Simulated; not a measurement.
**Two runs on C**

System: C (C2/m, 8 atoms in the cell).
Method of run 1: DFT PBE+D3(BJ), scalar-relativistic, plane waves, PAW, no spin polarisation.

The structure derives from an entry of the Crystallography Open Database. Text and figures count atoms from 1; the logs count them from 0 in places.

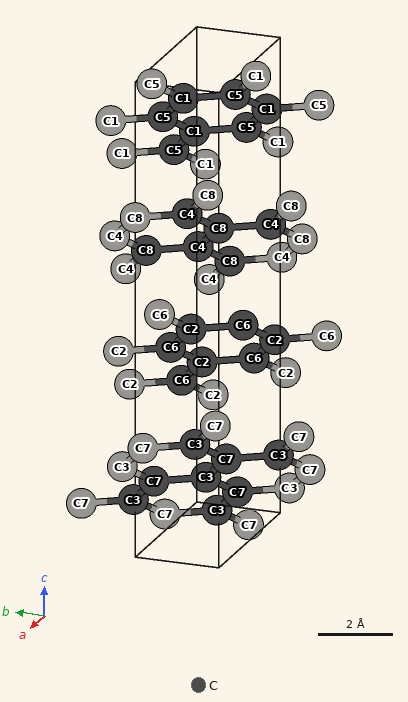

Figure 1. The input geometry (ball-and-stick view of the cell 2 times as large as that of the calculation, set on its symmetry axes, seen at an oblique angle; neighbours outside the cell are drawn fainter; atoms are numbered from 1 in the order of the input). Near neighbours in the crystal (not all of them lie inside the picture): C has 3 C at 1.42 Å.

**The input, run 1**
```yaml
crystal:
  lattice:
    - [-1.2324898335, -2.1347350114, 0.0]
    - [1.2324898335, -2.1347350114, 0.0]
    - [0.0, -1.0673675057, 13.4768657407]
  atoms:
    - { symbol: C, position: [0.7812625, 0.7812625, 0.87495] }
    - { symbol: C, position: [0.9062625, 0.9062625, 0.37495] }
    - { symbol: C, position: [-0.0312375, -0.0312375, 0.12495] }
    - { symbol: C, position: [-0.1562375, -0.1562375, 0.62495] }
    - { symbol: C, position: [0.4479291667, 0.4479291667, 0.87495] }
    - { symbol: C, position: [0.5729291667, 0.5729291667, 0.37495] }
    - { symbol: C, position: [0.3020958333, 0.3020958333, 0.12495] }
    - { symbol: C, position: [0.1770958333, 0.1770958333, 0.62495] }
basis:
  ecutwfc: 420
kpoints:
  mp_grid: { grid: [22, 22, 4] }
hamiltonian:
  xc: pbe
  dispersion: d3bj
scf:
  occupations: { method: gaussian, width: 0.15 }
output:
  forces: true
  stress: true
  eigenvalues: true
```

Launched with:
```bash
dft run input.yaml --threads 2 --pin off --max-ram 5120MiB --backend cpu --events-out ev --progress --plain --runs-dir out
```

Hardware: 2 threads of Arm Neoverse V1, 24 GiB of memory available, shared host.

**Output, shortened to warnings, some set-up lines, iterations and results (run 1)**
```
Basis set: ecut = 420 eV, 1335 PW (Γ), exchange–correlation on 36×36×192 points (8 copies of the dense FFT grid, shifted against one another)
Symmetry: 4 space group operations
k-points: 519 of 1936
Initial density: superposition of atomic densities (neutral atoms: chi_scale 0, normalization atom), corrected by the library's trained network
[...]
SCF iter   1: F=—  HF=-2008.678565 eV  |F-HF|=—  |Δ(HF+E_count)|=         —  Δρ=2.55e-3  dr2=3.87e-3  ethr=1.77e-3  ⟨swp⟩=5.8  Hψ=59994  notcnv=0
SCF iter   2: F=—  HF=-2008.678995 eV  |F-HF|=—  |Δ(HF+E_count)|=   4.29e-4  Δρ=1.10e-3  dr2=5.01e-4  ethr=1.21e-5  ⟨swp⟩=2.4  Hψ=24863  notcnv=0
SCF iter   3: F=—  HF=-2008.679432 eV  |F-HF|=—  |Δ(HF+E_count)|=   4.37e-4  Δρ=2.00e-4  dr2=1.64e-5  ethr=1.57e-6  ⟨swp⟩=2.1  Hψ=19363  notcnv=0
SCF iter   4: F=—  HF=-2008.679491 eV  |F-HF|=—  |Δ(HF+E_count)|=   5.97e-5  Δρ=8.78e-5  dr2=6.71e-6  ethr=5.13e-8  ⟨swp⟩=2.3  Hψ=18652  notcnv=0
SCF iter   5: F=—  HF=-2008.679495 eV  |F-HF|=—  |Δ(HF+E_count)|=   3.57e-6  Δρ=1.86e-5  dr2=2.63e-7  ethr=2.10e-8  ⟨swp⟩=2.3  Hψ=16812  notcnv=0
SCF iter   6: F=-2008.679495 eV  HF=-2008.679495 eV  |F-HF|=8.39e-9  |Δ(HF+E_count)|=   2.22e-7  Δρ=5.88e-6  dr2=2.49e-8  ethr=3.13e-10  ⟨swp⟩=9.9  Hψ=64377  notcnv=0
SCF 1 converged in 6 iterations: F = -2008.679495 eV  dr2 = 2.49e-8
SCF converged after 6 iterations
Free energy (F): -2008.679495 eV
Harris-Foulkes:  -2008.679495 eV  (|F-HF|=8.39e-9)
Internal energy: -2008.678729 eV  (E = F + TS)
E sigma→0 (E₀):  -2008.679112 eV
Entropy (-TS):   -0.000766 eV (-0.096 meV/atom)
Fermi energy:    6.965142 eV
--- Per-component energies (eV) ---
  E_band       = -70.108882
  E_kinetic    = 727.572044
  E_local      = -1230.918953  (includes V_loc(G=0)·N_el)
  E_nonlocal   = 218.447737
  E_hartree    = 372.448727
  E_xc         = -384.156316
  E_vxc        = -475.665276  (∫ρ·V_xc dr)
  E_paw        = -794.762765  (= ΣΔE_a)
  E_vpaw       = -54.441035  (= ΣTr[D̂ρ^β])
  E_aug_tail   = 0.000062  (compensation charges beyond the density's cutoff)
  E_ewald      = -916.064656
  E_disp       = -1.244610  (pairwise vdW)
  E_smearing   = -0.000766  (= −TS)
  E_closure    = 0.000000  (closes the sum)
  Σ components = -2008.679495   (vs F -2008.679495, Δ=0.00e0)
--- Forces (eV/Å), atoms counted from 1 ---
  atom   1  C      0.00000000     0.00462088    -0.01476634
  atom   2  C      0.00000000    -0.00023165    -0.00059311
  atom   3  C     -0.00000000    -0.00462088     0.01476634
  atom   4  C     -0.00000000     0.00023165     0.00059311
  atom   5  C     -0.00000000     0.00105792     0.00965638
  atom   6  C     -0.00000000     0.00023851     0.00084300
  atom   7  C      0.00000000    -0.00105792    -0.00965638
  atom   8  C      0.00000000    -0.00023851    -0.00084300
  max |Σ_I F_I| component: 3.25e-19 eV/Å
--- Stress (GPa, compression-positive) ---
        0.017028       0.000000       0.000000
        0.000000      -0.083145      -0.044836
        0.000000      -0.044836       0.080242
  P = ⅓ Tr σ = 0.0047 GPa (0.047 kbar)
```

For run 2 the input was changed thus:
```diff
+  max_iter: 75
+magnetization:
+  spin_polarized: true
+  initial_magnetization: 1
```

Predict how the results change.

The energy is the same within 0.01 meV per atom. With spin allowed, the absolute moment of the cell comes to 0.00 μB. The SCF takes 15 iterations against 6. On the same kind of shared host run 2 took about 3.9 times as long. The two runs start from different initial densities, which also moves the count.

**Output, shortened to warnings, some set-up lines, iterations and results (run 2)**
```
WARN: the starting moments were not kept: the SCF closed with an absolute magnetisation of 5.1e-6 μB, where they sum to 1 μB in size (8 sites). That is at most 0.1 of that sum. Measured as dr2_m measures the in/out step, that magnetisation stands 3.9e-12 eV from none, at or under the dr2_threshold of 1.0e-7 eV: it is no larger than a step whose dr2_m would equal this threshold. The system may …
Basis set: ecut = 420 eV, 1335 PW (Γ), exchange–correlation on 36×36×192 points (8 copies of the dense FFT grid, shifted against one another)
Symmetry: 4 space group operations
k-points: 519 of 1936
Initial density: superposition of atomic densities (chi_scale 0.1, normalization cell)
[...]
SCF iter   1: F=—  HF=-2011.565895 eV  |F-HF|=—  |Δ(HF+E_count)|=         —  Δρ=6.84e-2 (↑6.21e-2 ↓6.84e-2)  dr2=1.04e1  dr2_m=4.51e-2  M=1.000 μB ∫|m|=1.002 μB  β_m=1.00  …
SCF iter   2: F=—  HF=-2011.129861 eV  |F-HF|=—  |Δ(HF+E_count)|=         —  Δρ=5.12e-2 (↑4.79e-2 ↓5.12e-2)  dr2=6.21e0  dr2_m=8.29e-2  M=0.014 μB ∫|m|=0.095 μB  β_m=0.30  …
SCF iter   3: F=—  HF=-2010.185331 eV  |F-HF|=—  |Δ(HF+E_count)|=   9.45e-1  Δρ=3.80e-2 (↑3.57e-2 ↓3.80e-2)  dr2=3.75e0  dr2_m=4.22e-2  M=0.009 μB ∫|m|=0.071 μB  β_m=0.30  …
SCF iter   4: F=—  HF=-2008.564731 eV  |F-HF|=—  |Δ(HF+E_count)|=    1.62e0  Δρ=1.03e-2 (↑9.51e-3 ↓1.03e-2)  dr2=1.64e-1  dr2_m=2.02e-2  M=0.008 μB ∫|m|=0.056 μB  β_m=0.30  …
SCF iter   5: F=—  HF=-2008.613142 eV  |F-HF|=—  |Δ(HF+E_count)|=   4.84e-2  Δρ=7.83e-3 (↑7.03e-3 ↓7.83e-3)  dr2=1.06e-1  dr2_m=1.07e-2  M=0.005 μB ∫|m|=0.042 μB  β_m=0.30  …
[... 6 lines ...]
SCF iter  12: F=—  HF=-2008.679495 eV  |F-HF|=—  |Δ(HF+E_count)|=   7.69e-7  Δρ=5.83e-6 (↑5.83e-6 ↓3.66e-6)  dr2=6.69e-8  dr2_m=3.50e-9  M=0.000 μB ∫|m|=0.000 μB  β_m=0.94  …
SCF iter  13: F=—  HF=-2008.679495 eV  |F-HF|=—  |Δ(HF+E_count)|=   3.87e-8  Δρ=2.58e-6 (↑1.25e-6 ↓2.58e-6)  dr2=2.27e-8  dr2_m=1.08e-9  M=0.000 μB ∫|m|=0.000 μB  β_m=0.97  …
SCF iter  14: F=—  HF=-2008.679495 eV  |F-HF|=—  |Δ(HF+E_count)|=   3.92e-9  Δρ=6.22e-7 (↑5.48e-7 ↓6.22e-7)  dr2=1.08e-8  dr2_m=1.24e-10  M=0.000 μB ∫|m|=0.000 μB  β_m=0.99  …
SCF iter  15: F=-2008.679495 eV  HF=-2008.679495 eV  |F-HF|=5.12e-9  |Δ(HF+E_count)|=   1.14e-9  Δρ=2.94e-7 (↑2.94e-7 ↓2.75e-7)  dr2=5.40e-9  dr2_m=3.44e-12  M=-0.000 μB …
SCF 1 converged in 15 iterations: F = -2008.679495 eV  dr2 = 5.40e-9
WARN: the starting moments were not kept: the SCF closed with an absolute magnetisation of 5.1e-6 μB, where they sum to 1 μB in size (8 sites). That is at most 0.1 of that sum. Measured as dr2_m measures the in/out step, that magnetisation stands 3.9e-12 eV from none, at or under the dr2_threshold …
SCF converged after 15 iterations
Magnetization: -0.0000 μB (16.0000 up, 16.0000 down)
Absolute magnetization: 0.0000 μB (∫|ρ↑−ρ↓|, with the PAW one-centre terms)
Spin contamination: 0.0000 ħ² per cell (⟨S²⟩ above its minimum at these occupations)
Per-site moments (μB) at R_I (Å): [(-7.793203720879177e-8, 0.5870521280762948), (5.781060549483706e-7, 0.5870521280762948), (-7.793203721865866e-8, 0.5870521280762948), (5.78106054958365e-7, 0.5870521280762948), (1.803714089513731e-7, 0.5870521280762948), (-4.881935882675709e-7, …
Free energy (F): -2008.679495 eV
Harris-Foulkes:  -2008.679495 eV  (|F-HF|=5.12e-9)
Internal energy: -2008.678729 eV  (E = F + TS)
E sigma→0 (E₀):  -2008.679112 eV
Entropy (-TS):   -0.000766 eV (-0.096 meV/atom)
Fermi energy:    6.965164 eV
--- Per-component energies (eV) ---
  E_band       = -70.108324
  E_kinetic    = 727.571639
[...]
```

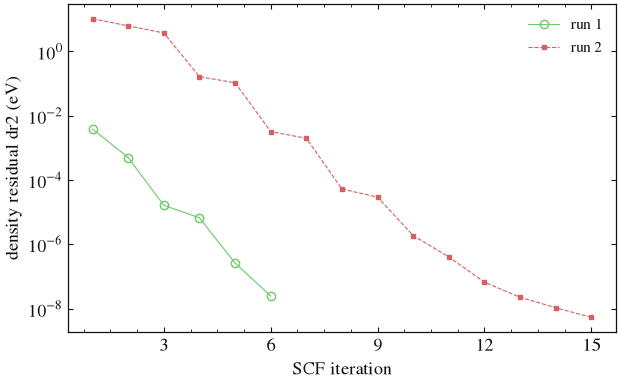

Figure 2. Convergence of the two runs: density residual dr2 against the SCF iteration. Run 1 takes 6 iterations in all, and run 2 takes 15.

**The two runs side by side**

```tsv
quantity	run 1	run 2
outcome	converged	converged
free energy per atom (eV)	−251.0849	−251.0849
pressure (GPa)	0.00	0.00
largest force (eV/Å)	0.015	0.015
SCF iterations	6	15
irreducible k-points	519	519
plane waves at Γ	1335	1335
net moment of the cell (μB)	–	0.00
absolute moment of the cell (μB)	–	0.00
wall time (shared host)	21 s	84 s
```

For run 2: A setting was made wrong on purpose: a spin that needn't suit the system (`magnetization`). It hardly changed the energy here: the run converged to that of the sound run within 1 meV per atom. Warnings: starting moments were lost or changed.
